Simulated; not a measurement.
System: ZrO₂, space group Fm-3m (No. 225).

Starting cell:
```yaml
crystal:
  lattice:
    - [0.00000, 2.54507, 2.54507]
    - [2.54507, 0.00000, 2.54507]
    - [2.54507, 2.54507, 0.00000]
  atoms:
    - { symbol: Zr, position: [0.00000, 0.00000, 0.00000] }
    - { symbol: O, position: [0.75000, 0.75000, 0.75000] }
    - { symbol: O, position: [0.25000, 0.25000, 0.25000] }
```

Method: Born effective charges by linear response at the zone centre, in units of the proton charge, Cartesian axes of the given cell; plane-wave DFT, no spin polarisation. Level: PBE.

| setting | value |
| --- | --- |
| k mesh | 7×7×7 |
| occupations | fixed |
| potentials | built-in PAW |
| wave cutoff | 420 eV |
| density cutoff | 1680 eV |
| program settings | xc grid level 2, xc grid task dfpt_response |

Describe the result: the mean Born effective charge of each atom. The cases: Zr; O 1; O 2.

The largest in size is that of Zr, 5.75 e, and the charges add up to 0.00 e. The charges are isotropic.

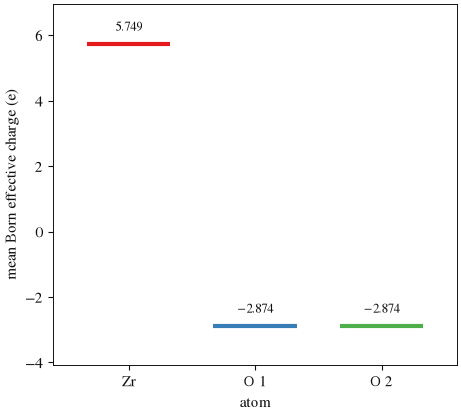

Run time: the PBE phonon run behind this took 23 s of wall time on 2 threads of Arm Neoverse V1, with a peak memory of 0.47 GiB. The command was `dft run input.yaml --threads 2 --pin off --max-ram 5632MiB --backend cpu --events-out ev --progress --plain --runs-dir out`. The host was shared, and the program was a development build.
